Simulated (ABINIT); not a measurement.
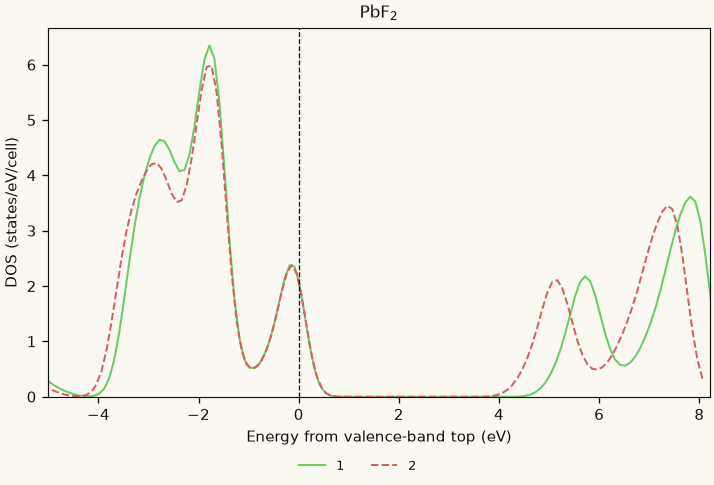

Total densities of states of fluorite-type PbF₂, space group Fm-3m (No. 225), 3 atoms in the primitive cell (cubic a = 5.927 Å), by two methods on the same cell. The DOS curves are built from the levels of the k mesh with Gaussians 0.55 eV wide, which also blur the band edges; ripples of that width can come from the mesh. Each is counted from its own valence-band top.

Question: Which curve is which? The methods: LDA, HCTH407.

Answer: 1 is HCTH407; 2 is LDA. HCTH407 gives a gap of 4.88 eV and LDA gives a gap of 4.25 eV.

Settings. HCTH407: JTH PAW PBE v2.0, no spin polarisation, no spin-orbit coupling, 8×8×8 k mesh, 626 eV cutoff, Fermi-Dirac smearing of 0.05 eV (ABINIT 10.8.3 (patched build)). LDA: JTH PAW LDA v2.0, no spin polarisation, no spin-orbit coupling, 8×8×8 k mesh, 626 eV cutoff, Fermi-Dirac smearing of 0.05 eV (ABINIT 10.8.3 (patched build)).

Gaps are the smallest over all k points computed. The cell is at −5 GPa in LDA and 6 GPa in HCTH407. Spin-orbit coupling is left out, which matters for Pb. HCTH407: the PAW data sets were made with another functional.

Run times: of two timed runs behind this (inputs of 3 atoms), the shorter needed 2 min of wall time and the longer 2.7 min, on one thread of Arm Neoverse V1 or Arm Neoverse V2. For example: HCTH407 band structure, 2 min. Launch command: `abinit run.abi > log 2>&1`. The hosts were shared, so the times are rough.
